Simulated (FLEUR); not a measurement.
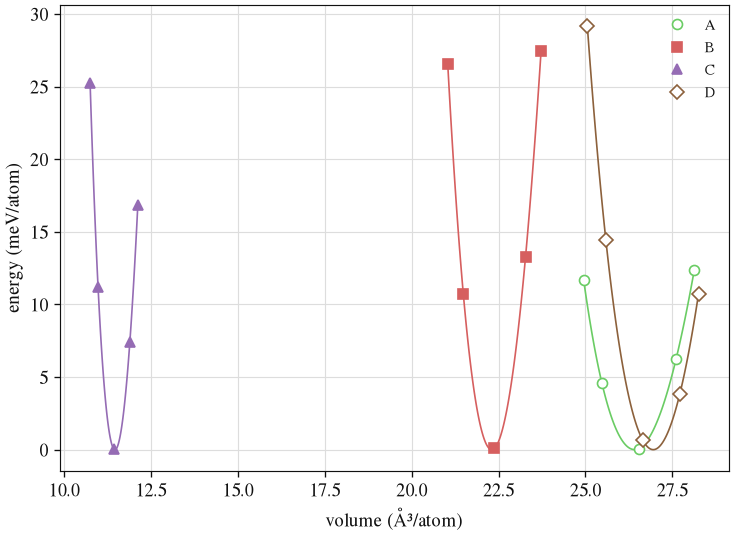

Plotted: energy against volume, with one curve for each element, for Cu, Hf, In and Sb (all in space group P6_3/mmc (No. 194)). The labels are replaced by letters.

Calculation (FLEUR MaX-R8.1 (later development tree)): all-electron LAPW DFT, no spin polarisation; energies at scaled volumes of the given cell, shape and fractions fixed, counted from the fit's minimum, third-order Birch-Murnaghan fit. Level: r2SCAN.

occupations Fermi–Dirac; smearing width 0.05 eV; potentials all electron.

> Which letter stands for which compound?

A: In; B: Hf; C: Cu; D: Sb.

Caveats: the atomic fractions, and in a volume scan the shape, are frozen while scaling, which makes layered, chain and framework solids too stiff.
